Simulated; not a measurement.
# Run report: GaSb, geometry relaxation (part 2 of 2)

GaSb (4 atoms in the cell); DFT PBE, scalar-relativistic, plane waves, PAW, no spin polarisation; cutoff 420 eV, 12×12×8 k-mesh, Gaussian smearing of 0.1 eV. The structure derives from a Materials Project entry. It belongs to a series of runs on one base structure; here: uniaxial strain along c, a, b and atoms relaxed: -6.0 %.

Geometry of the input (Å; fractional positions):
```
3.1544  3.1544  0.0000
-3.1544  3.1544  0.0000
0.0000  0.0000  5.8426
Ga 0.0000  0.0000  0.0000
Ga 0.5000  0.5000  0.5000
Sb 0.5000  -0.0000  0.2500
Sb -0.0000  0.5000  0.7500
```

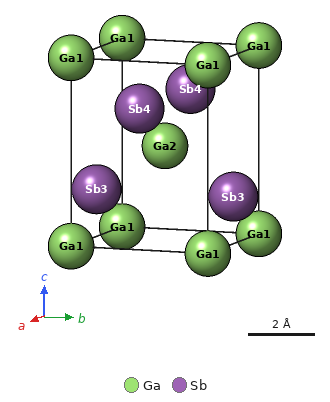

**Figure 1.** The geometry at step 3 of the log (spheres-only view of the cell of the calculation, seen slightly off an axis; atoms are numbered from 1 in the order of the input).

```
basis re-selected at this cell: Δ(F+E_penalty+E_count) = -2.356e-4 eV, ΔP = -0.001 GPa vs the last step (what re-selecting the basis moved, of the pressure what is left beyond the Pulay correction that the steps carried, after the strain that the cell walked since its last selection, with what the two solves' SCF thresholds leave and, on support functions, any second-order correction that the steps lacked; it is no measure of the basis error at this ecutwfc). This SCF's stress stands 4.15e-3 GPa from its target on what of the cell is left free (relax.cell.stress_tol is 1.50e-2 GPa) and its largest allowed force component is 1.04e-16 eV/Å (relax.f_tol is 8.00e-3 eV/Å): within both
SCF converged after 8 iterations
Free energy (F): -20535.611842 eV
Harris-Foulkes:  -20535.611842 eV  (|F-HF|=0.00e0)
Internal energy: -20535.611671 eV  (E = F + TS)
E sigma→0 (E₀):  -20535.611756 eV
Entropy (-TS):   -0.000171 eV (-0.043 meV/atom)
Fermi energy:    7.562757 eV
--- Per-component energies (eV) ---
  E_band       = -536.738647
  E_kinetic    = 644.914346
  E_local      = -7883.833733  (includes V_loc(G=0)·N_el)
  E_nonlocal   = 1574.011412
  E_hartree    = 3624.344682
  E_xc         = -414.182754
  E_vxc        = -307.276745  (∫ρ·V_xc dr)
  E_paw        = -13129.272812  (= ΣΔE_a)
  E_vpaw       = -1813.243020  (= ΣTr[D̂ρ^β])
  E_aug_tail   = -0.000231  (compensation charges beyond the density's cutoff)
  E_ewald      = -4951.592581
  E_smearing   = -0.000171  (= −TS)
  E_closure    = 0.000000  (closes the sum)
  Σ components = -20535.611842   (vs F -20535.611842, Δ=0.00e0)
--- Forces (eV/Å), atoms counted from 1 ---
  atom   1  Ga     0.00000000    -0.00000000    -0.00000000
  atom   2  Ga     0.00000000    -0.00000000    -0.00000000
  atom   3  Sb    -0.00000000     0.00000000     0.00000000
  atom   4  Sb    -0.00000000     0.00000000     0.00000000
  max |Σ_I F_I| component: 1.73e-16 eV/Å
--- Stress (GPa, compression-positive) ---
       -0.004152      -0.000000      -0.000000
       -0.000000      -0.004152       0.000000
       -0.000000       0.000000       2.899529
  P = ⅓ Tr σ = 0.9637 GPa (9.637 kbar)
--- Band table (eV; the first three rows and the last of 140) ---
  k-point 0: bands = ["-21.3386", "-21.3355", "-21.3330", "-21.3330", "-21.3268", "-21.3268", "-21.3185", "-21.3176", "-21.3153", "-21.3147", "-7.6063", "-7.5690", "-7.5690", "-7.5571", "-7.5448", "-7.5448", "-7.5406", "-7.5268", "-7.5145", "-7.5098", "-3.9072", "-1.3860", "0.9537", "4.6109", "4.6109", "7.2040", "7.2482", "7.2482", "7.6574", "7.9433", "8.4020", "10.0619", "10.2980", "10.2980"]
  k-point 1: bands = ["-21.3385", "-21.3357", "-21.3328", "-21.3328", "-21.3270", "-21.3270", "-21.3183", "-21.3175", "-21.3154", "-21.3149", "-7.6046", "-7.5681", "-7.5681", "-7.5592", "-7.5458", "-7.5458", "-7.5400", "-7.5273", "-7.5143", "-7.5100", "-3.8503", "-1.6044", "1.2313", "4.6733", "4.6733", "6.4088", "7.0435", "7.0435", "7.8904", "8.3845", "8.6194", "9.9013", "10.5563", "10.5563"]
  k-point 2: bands = ["-21.3382", "-21.3360", "-21.3321", "-21.3321", "-21.3277", "-21.3277", "-21.3179", "-21.3172", "-21.3156", "-21.3153", "-7.5996", "-7.5656", "-7.5656", "-7.5650", "-7.5485", "-7.5485", "-7.5384", "-7.5286", "-7.5138", "-7.5105", "-3.6812", "-2.0703", "1.8748", "4.8585", "4.8585", "5.4317", "6.5793", "6.5793", "7.8885", "8.8667", "9.0976", "9.8492", "11.1805", "11.1805"]
  k-point 139: bands = ["-21.3322", "-21.3322", "-21.3318", "-21.3318", "-21.3303", "-21.3303", "-21.3178", "-21.3178", "-21.3146", "-21.3146", "-7.6007", "-7.6007", "-7.5486", "-7.5486", "-7.5418", "-7.5418", "-7.5277", "-7.5277", "-7.5179", "-7.5179", "-1.5916", "-1.5916", "0.7631", "0.7631", "4.1849", "4.1849", "4.3688", "4.3688", "11.5387", "11.5387", "12.2136", "12.2136", "12.3403", "12.3403"]
--- Relaxed structure (3 steps of the walk, 3 accepted, 1 SCFs on fresh bases) ---
  F+E_penalty+E_count = -20535.61184207 eV   max|allowed force component| = 1.041e-16 eV/Å   (the final SCF, on the basis selected at the relaxed cell)
  cell:  # Å, volume = 117.3835 Å³
    - [3.1694721505705936, 3.1694721505705936, 0.0]
    - [-3.1694721505705936, 3.1694721505705936, 0.0]
    - [0.0, 0.0, 5.8425580131]
  atoms:
    - { symbol: Ga, position: [1.0708672452818026e-34, -9.325369552454004e-35, 0.0] }
    - { symbol: Ga, position: [0.49999999999999994, 0.49999999999999994, 0.5] }
    - { symbol: Sb, position: [0.49999999999999994, 0.0, 0.25] }
    - { symbol: Sb, position: [0.0, 0.49999999999999994, 0.75] }
```

### Trajectory as extended XYZ (Å, eV, eV/Å), 4 frames, from step=1 to step=4
```
4
Lattice="3.1544 3.1544 0.0000 -3.1544 3.1544 0.0000 0.0000 0.0000 5.8426" Properties=species:S:1:pos:R:3:forces:R:3 step=1 energy=-20535.61003 pressure_GPa=1.45
Ga    0.0000    0.0000    0.0000    0.0000   0.0000   0.0000
Ga    0.0000    3.1544    2.9213    0.0000   0.0000   0.0000
Sb    1.5772    1.5772    1.4606    0.0000   0.0000   0.0000
Sb   -1.5772    1.5772    4.3819    0.0000   0.0000   0.0000
4
Lattice="3.1740 3.1740 0.0000 -3.1740 3.1740 0.0000 0.0000 0.0000 5.8426" Properties=species:S:1:pos:R:3:forces:R:3 step=2 energy=-20535.61137 pressure_GPa=0.82
Ga    0.0000    0.0000    0.0000    0.0000   0.0000   0.0000
Ga    0.0000    3.1740    2.9213    0.0000   0.0000   0.0000
Sb    1.5870    1.5870    1.4606    0.0000   0.0000   0.0000
Sb   -1.5870    1.5870    4.3819    0.0000   0.0000   0.0000
4
Lattice="3.1695 3.1695 0.0000 -3.1695 3.1695 0.0000 0.0000 0.0000 5.8426" Properties=species:S:1:pos:R:3:forces:R:3 step=3 energy=-20535.61161 pressure_GPa=0.97
Ga    0.0000    0.0000    0.0000    0.0000   0.0000   0.0000
Ga    0.0000    3.1695    2.9213    0.0000   0.0000   0.0000
Sb    1.5847    1.5847    1.4606    0.0000   0.0000   0.0000
Sb   -1.5847    1.5847    4.3819    0.0000   0.0000   0.0000
4
Lattice="3.1695 3.1695 0.0000 -3.1695 3.1695 0.0000 0.0000 0.0000 5.8426" Properties=species:S:1:pos:R:3:forces:R:3 step=4 energy=-20535.61184 pressure_GPa=0.96
Ga    0.0000    0.0000    0.0000    0.0000   0.0000   0.0000
Ga    0.0000    3.1695    2.9213    0.0000   0.0000   0.0000
Sb    1.5847    1.5847    1.4606    0.0000   0.0000   0.0000
Sb   -1.5847    1.5847    4.3819    0.0000   0.0000   0.0000
```

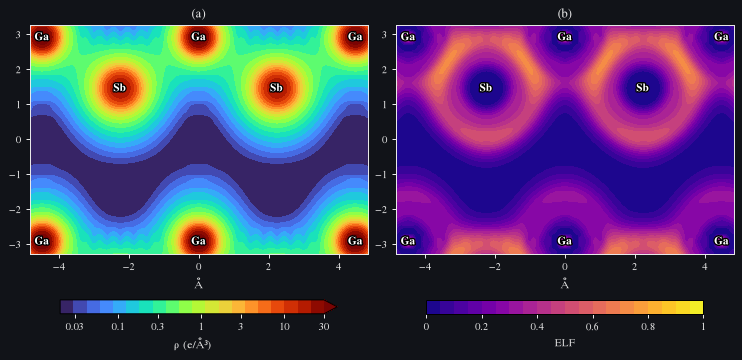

**Figure 2.** (a) valence charge density (pseudo); (b) electron localisation function on the (100) plane of the conventional cell. Ga–Sb (2.68 Å): ρ at the midpoint is about 0.4 e/Å³; the ELF peaks at about 0.70 between the atoms. Away from the nuclei the density in this plane falls to 0.008 e/Å³ at its lowest. The strong features right at Ga lie inside the PAW spheres (semicore, d or f shells) and say nothing about bonding. The plotted fields are those of the smooth pseudo-waves, so they aren't physical inside the PAW spheres.

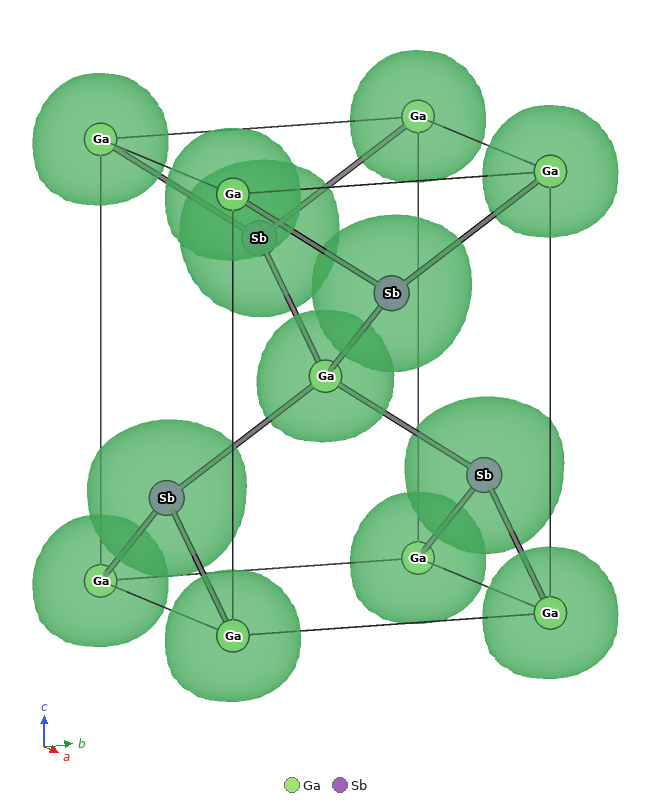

**Figure 3.** Isosurface of the valence pseudo-density at 0.5 e/Å³ (green), seen slightly off an axis. Sticks mark near contacts. The outline is the cell set on symmetry axes. At this value the density breaks into separate islands; it holds about 75 % of the electrons treated as valence (semicore included). It is pinched off along the Ga–Sb (2.68 Å) contacts. On the grid the lowest density along these lines, outside the cores, is 0.39 e/Å³ (Ga–Sb, 2.68 Å).

### Summary

```csv
quantity,value
outcome,converged
space group (tolerance 0.01 Å),I-4m2 (119)
electrons treated,56
free energy,−20535.6118 eV
Fermi energy,7.563 eV
gap on the k-point mesh,0.20 eV
pressure,0.96 GPa
final volume,117.38 Å³
largest force (length of the vector) at the end,under 0.001 eV/Å
final cell,"a = 4.482 Å, b = 4.482 Å, c = 5.843 Å, α = 90.00°, β = 90.00°, γ = 90.00°"
wall time,4.1 min
peak memory,0.66 GiB
```

Hardware used: one thread of Arm Neoverse V1. The host was shared with other jobs. The program was a development build.
